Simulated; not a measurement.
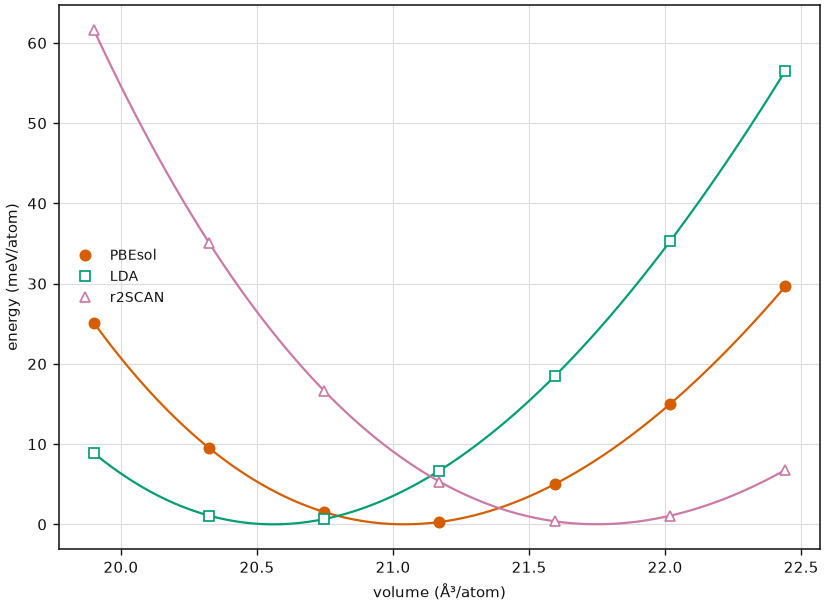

How it was computed, with an electronic-structure code: all-electron LAPW DFT, no spin polarisation; energies at scaled volumes of the given cell, shape and fractions fixed, counted from the fit's minimum, third-order Birch-Murnaghan fit. All runs: no spin polarisation.

```
       setting                                   value
        k mesh                                   7×7×5
   occupations                             Fermi–Dirac
smearing width                                 0.05 eV
    potentials  all electron LAPW, scalar relativistic
```

Caption: Energy against volume, with one curve for each functional, for TePd (space group P6_3/mmc).

The fitted equilibrium volumes, smallest first, are LDA 20.560, PBEsol 21.041, r2SCAN 21.749 Å³/atom. The fitted bulk moduli, smallest first, are r2SCAN 104.8, PBEsol 116.2, LDA 125.7 GPa.

Keep in mind: the atomic fractions, and in a volume scan the shape, are frozen while scaling, which makes layered, chain and framework solids too stiff.

Wall-clock times with 4 atoms in the input: LDA equation of state, 95 s; PBEsol equation of state, 99 s; r2SCAN equation of state, 2.1 min. They ran on 2 threads of Arm Neoverse V1. This isn't a like-for-like benchmark. The hosts were shared with other jobs. The program was a development build.
